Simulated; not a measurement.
**Geometry relaxation, with input and output: Ti$_{4}$O$_{5}$ (part 2 of 2)**

The same run, continued: Ti$_{4}$O$_{5}$ (I4/m, 9 atoms in the cell); DFT r2SCAN, scalar-relativistic, plane waves, PAW, no spin polarisation; cutoff 500 eV, 10×10×10 k-mesh, Gaussian smearing of 0.1 eV. The structure derives from a Materials Project entry. It belongs to a series of runs on one base structure; here: structure listed in a database for this formula (I4/m, No. 87).

Geometry of the input (Å; fractional positions):
```
-3.3062  3.3062  2.0753
3.3062  -3.3062  2.0753
3.3062  3.3062  -2.0753
Ti 0.6087  0.2165  0.8252
Ti 0.2165  0.3913  0.6079
Ti 0.7835  0.6087  0.3921
Ti 0.3913  0.7835  0.1748
O  0.9089  0.3107  0.2196
O  0.3107  0.0911  0.4019
O  0.6893  0.9089  0.5981
O  0.0911  0.6893  0.7804
O  0.5000  0.5000  0.0000
```

```
basis re-selected at this cell: Δ(F+E_penalty+E_count) = +5.216e-4 eV, ΔP = +0.001 GPa vs the last step (what re-selecting the basis moved, of the pressure what is left beyond the Pulay correction that the steps carried, after the strain that the cell walked since its last selection, with what the two solves' SCF thresholds leave and, on support functions, any second-order correction that the steps lacked; it is no measure of the basis error at this ecutwfc). This SCF's stress stands 2.45e-2 GPa from its target on what of the cell is left free (relax.cell.stress_tol is 5.00e-2 GPa) and its largest allowed force component is 6.99e-3 eV/Å (relax.f_tol is 1.00e-2 eV/Å): within both
SCF converged after 5 iterations
Free energy (F): -12874.006781 eV
Harris-Foulkes:  -12874.006781 eV  (|F-HF|=1.09e-11)
Internal energy: -12873.987883 eV  (E = F + TS)
E sigma→0 (E₀):  -12873.997332 eV
Entropy (-TS):   -0.018897 eV (-2.100 meV/atom)
Fermi energy:    15.544739 eV
--- Per-component energies (eV) ---
  E_band       = -584.435218
  E_kinetic    = 1989.965554
  E_local      = -4563.140922  (includes V_loc(G=0)·N_el)
  E_nonlocal   = 267.016575
  E_hartree    = 1813.966591
  E_xc         = -746.017455
  E_vxc        = -1068.794775  (∫ρ·V_xc dr)
  E_paw        = -5028.871865  (= ΣΔE_a)
  E_vpaw       = -907.378284  (= ΣTr[D̂ρ^β])
  E_aug_tail   = 0.005382  (compensation charges beyond the density's cutoff)
  E_vtau       = 69.958124  (kinetic-family band-sum trace: ∫τ·v_τ [+ j·A + Jᵃ·Aᵃ] dr)
  E_ewald      = -6605.738209
  E_core_change = -1.173533  (= ΣΔE_core)
  E_smearing   = -0.018897  (= −TS)
  E_closure    = -0.000000  (closes the sum)
  Σ components = -12874.006781   (vs F -12874.006781, Δ=0.00e0)
--- Forces (eV/Å), atoms counted from 1 ---
  atom   1  Ti     0.00699051    -0.00216551     0.00000000
  atom   2  Ti     0.00216551     0.00699051     0.00000000
  atom   3  Ti    -0.00216551    -0.00699051     0.00000000
  atom   4  Ti    -0.00699051     0.00216551     0.00000000
  atom   5  O     -0.00154956    -0.00593520     0.00000000
  atom   6  O      0.00593520    -0.00154956    -0.00000000
  atom   7  O     -0.00593520     0.00154956     0.00000000
  atom   8  O      0.00154956     0.00593520     0.00000000
  atom   9  O      0.00000000     0.00000000     0.00000000
  max |Σ_I F_I| component: 8.67e-19 eV/Å
--- Stress (GPa, compression-positive) ---
        0.024498      -0.000000       0.000000
        0.000000       0.024498       0.000000
        0.000000       0.000000       0.012883
  P = ⅓ Tr σ = 0.0206 GPa (0.206 kbar)
--- Band table (eV; the first three rows and the last of 144) ---
  k-point 0: bands = ["-45.1986", "-45.0826", "-45.0682", "-45.0682", "-20.7602", "-20.6215", "-20.5909", "-20.5909", "-20.5122", "-20.5122", "-20.3541", "-20.3311", "-20.2670", "-20.2024", "-20.1368", "-20.1368", "-7.6870", "-6.6625", "-6.6625", "-6.4540", "-6.2776", "7.1346", "7.2083", "7.2083", "7.4701", "7.5681", "8.1044", "8.1044", "8.3155", "8.6188", "8.6188", "8.6839", "9.1433", "10.2177", "10.2986", "10.2986", "14.2857", "14.2857", "14.8096", "15.3494", "15.7683", "16.0926", "16.0926", "16.1087", "16.1087", "16.4868", "16.8691", "17.4982"]
  k-point 1: bands = ["-45.1962", "-45.0881", "-45.0681", "-45.0652", "-20.7615", "-20.6172", "-20.5995", "-20.5781", "-20.5179", "-20.5126", "-20.3462", "-20.3318", "-20.2646", "-20.2041", "-20.1488", "-20.1347", "-7.6511", "-6.6875", "-6.6650", "-6.4679", "-6.2728", "6.9946", "7.1442", "7.3658", "7.4714", "7.6296", "8.0993", "8.1420", "8.4196", "8.4844", "8.6430", "8.8541", "9.1098", "10.1285", "10.1798", "10.2725", "14.1291", "14.2623", "14.8397", "15.3810", "15.7575", "16.0273", "16.1026", "16.1090", "16.2815", "16.5647", "16.9499", "17.4833"]
  k-point 2: bands = ["-45.1891", "-45.0998", "-45.0679", "-45.0610", "-20.7628", "-20.6247", "-20.5961", "-20.5509", "-20.5310", "-20.5137", "-20.3332", "-20.3267", "-20.2613", "-20.2094", "-20.1811", "-20.1287", "-7.5498", "-6.7461", "-6.6731", "-6.5094", "-6.2688", "6.8914", "7.0748", "7.4751", "7.5032", "7.7207", "8.1319", "8.2083", "8.3586", "8.6533", "8.7125", "9.0395", "9.0790", "9.7063", "10.0751", "10.2067", "13.7597", "14.2047", "14.8890", "15.4840", "15.8236", "15.9002", "16.0949", "16.1791", "16.5544", "16.7062", "17.1570", "17.4143"]
  k-point 143: bands = ["-45.1319", "-45.1319", "-45.0832", "-45.0712", "-20.7826", "-20.6498", "-20.6153", "-20.5098", "-20.5098", "-20.3932", "-20.3567", "-20.3567", "-20.2682", "-20.2682", "-20.2342", "-20.0820", "-6.8870", "-6.8122", "-6.8122", "-6.7966", "-6.4349", "6.9830", "6.9830", "7.1269", "7.1484", "7.4409", "8.6788", "8.9092", "8.9092", "8.9115", "8.9115", "9.2379", "9.4401", "9.4881", "9.4881", "9.7073", "12.9354", "13.3479", "14.0967", "14.9201", "14.9201", "16.7829", "16.8291", "16.8291", "17.1164", "17.2792", "17.2792", "17.2878"]
--- Relaxed structure (3 steps of the walk, 3 accepted, 1 SCFs on fresh bases) ---
  F+E_penalty+E_count = -12874.00678094 eV   max|allowed force component| = 6.991e-3 eV/Å   (the final SCF, on the basis selected at the relaxed cell)
  cell:  # Å, volume = 90.1146 Å³
    - [-3.2977845435725843, 3.2977845435725843, 2.071527505485995]
    - [3.2977845435725843, -3.2977845435725843, 2.071527505485995]
    - [3.2977845435725843, 3.2977845435725843, -2.071527505485995]
  atoms:
    - { symbol: Ti, position: [0.6083168386203198, 0.2164072010099653, 0.8247240396302851] }
    - { symbol: Ti, position: [0.2164072010099653, 0.3916831613796801, 0.6080903623896454] }
    - { symbol: Ti, position: [0.7835927989900348, 0.6083168386203198, 0.3919096376103546] }
    - { symbol: Ti, position: [0.3916831613796802, 0.7835927989900348, 0.1752759603697149] }
    - { symbol: O, position: [0.9083941353671487, 0.31015103304560965, 0.2185451684127586] }
    - { symbol: O, position: [0.31015103304560976, 0.09160586463285116, 0.4017568976784609] }
    - { symbol: O, position: [0.6898489669543901, 0.9083941353671487, 0.598243102321539] }
    - { symbol: O, position: [0.0916058646328511, 0.6898489669543902, 0.7814548315872414] }
    - { symbol: O, position: [0.4999999999999999, 0.4999999999999999, 3.234960453462935e-35] }
```

Trajectory as extended XYZ (Å, eV, eV/Å), 4 frames, from step=1 to step=4
```
9
Lattice="-3.3062 3.3062 2.0753 3.3062 -3.3062 2.0753 3.3062 3.3062 -2.0753" Properties=species:S:1:pos:R:3:forces:R:3 step=1 energy=-12874.00311 pressure_GPa=-1.58
Ti    1.4319    4.0249    0.0000    0.0171  -0.0236   0.0000
Ti    2.5874    1.4319    0.0000    0.0236   0.0171   0.0000
Ti    0.7187    1.8743    2.0753   -0.0236  -0.0171   0.0000
Ti    1.8743   -0.7187    2.0753   -0.0171   0.0236   0.0000
O    -1.2514    2.7036    2.0753   -0.0031  -0.0713   0.0000
O     0.6026    2.0548    0.0000    0.0713  -0.0031   0.0000
O     2.7036    1.2514    2.0753   -0.0713   0.0031   0.0000
O     4.5576    0.6026    0.0000    0.0031   0.0713   0.0000
O     0.0000    0.0000    2.0753    0.0000   0.0000   0.0000
9
Lattice="-3.3003 3.3003 2.0725 3.3003 -3.3003 2.0725 3.3003 3.3003 -2.0725" Properties=species:S:1:pos:R:3:forces:R:3 step=2 energy=-12874.00676 pressure_GPa=-0.45
Ti    1.4284    4.0162    0.0000    0.0171  -0.0096   0.0000
Ti    2.5844    1.4284    0.0000    0.0096   0.0171   0.0000
Ti    0.7159    1.8718    2.0725   -0.0096  -0.0171   0.0000
Ti    1.8718   -0.7159    2.0725   -0.0171   0.0096   0.0000
O    -1.2518    2.6971    2.0725   -0.0039  -0.0338   0.0000
O     0.6032    2.0485    0.0000    0.0338  -0.0039   0.0000
O     2.6971    1.2518    2.0725   -0.0338   0.0039   0.0000
O     4.5520    0.6032    0.0000    0.0039   0.0338   0.0000
O     0.0000    0.0000    2.0725    0.0000   0.0000   0.0000
9
Lattice="-3.2978 3.2978 2.0715 3.2978 -3.2978 2.0715 3.2978 3.2978 -2.0715" Properties=species:S:1:pos:R:3:forces:R:3 step=3 energy=-12874.00730 pressure_GPa=0.02
Ti    1.4273    4.0122    0.0000    0.0070  -0.0021   0.0000
Ti    2.5834    1.4273    0.0000    0.0021   0.0070   0.0000
Ti    0.7144    1.8705    2.0715   -0.0021  -0.0070   0.0000
Ti    1.8705   -0.7144    2.0715   -0.0070   0.0021   0.0000
O    -1.2522    2.6936    2.0715   -0.0015  -0.0058   0.0000
O     0.6042    2.0456    0.0000    0.0058  -0.0015   0.0000
O     2.6936    1.2522    2.0715   -0.0058   0.0015   0.0000
O     4.5499    0.6042    0.0000    0.0015   0.0058   0.0000
O     0.0000    0.0000    2.0715    0.0000   0.0000   0.0000
9
Lattice="-3.2978 3.2978 2.0715 3.2978 -3.2978 2.0715 3.2978 3.2978 -2.0715" Properties=species:S:1:pos:R:3:forces:R:3 step=4 energy=-12874.00678 pressure_GPa=0.02
Ti    1.4273    4.0122    0.0000    0.0070  -0.0022   0.0000
Ti    2.5834    1.4273    0.0000    0.0022   0.0070   0.0000
Ti    0.7144    1.8705    2.0715   -0.0022  -0.0070   0.0000
Ti    1.8705   -0.7144    2.0715   -0.0070   0.0022   0.0000
O    -1.2522    2.6936    2.0715   -0.0015  -0.0059   0.0000
O     0.6042    2.0456    0.0000    0.0059  -0.0015   0.0000
O     2.6936    1.2522    2.0715   -0.0059   0.0015   0.0000
O     4.5499    0.6042    0.0000    0.0015   0.0059   0.0000
O     0.0000    0.0000    2.0715    0.0000   0.0000   0.0000
```

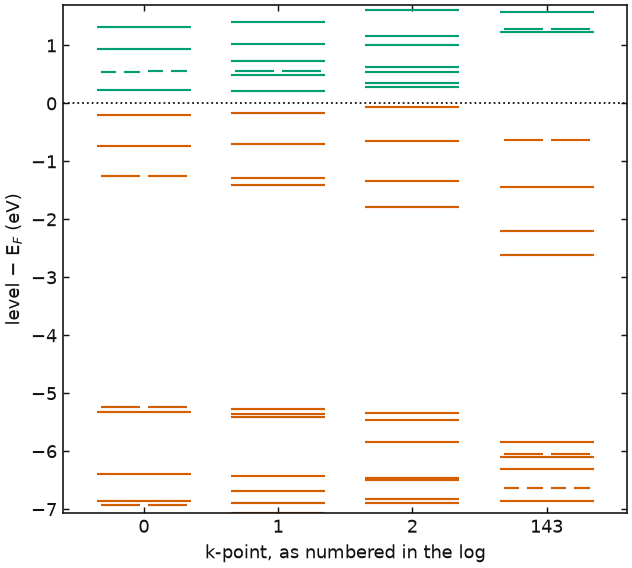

Figure 1. Kohn–Sham levels near the Fermi level (dotted) at the few k-points that the log prints; levels within 0.02 eV of each other stand side by side. The system is metallic on the full mesh.

A run of the r2SCAN cell relaxation behind this (9 atoms in its input) took 90 s on 4 threads of Arm Neoverse V1, with a peak memory of 1.1 GiB. Launch command: `dft run input.yaml --threads 4 --pin off --max-ram 8192MiB --backend cpu --events-out ev --progress --plain --runs-dir out`. The host was shared, so the time is rough. The program was a development build.
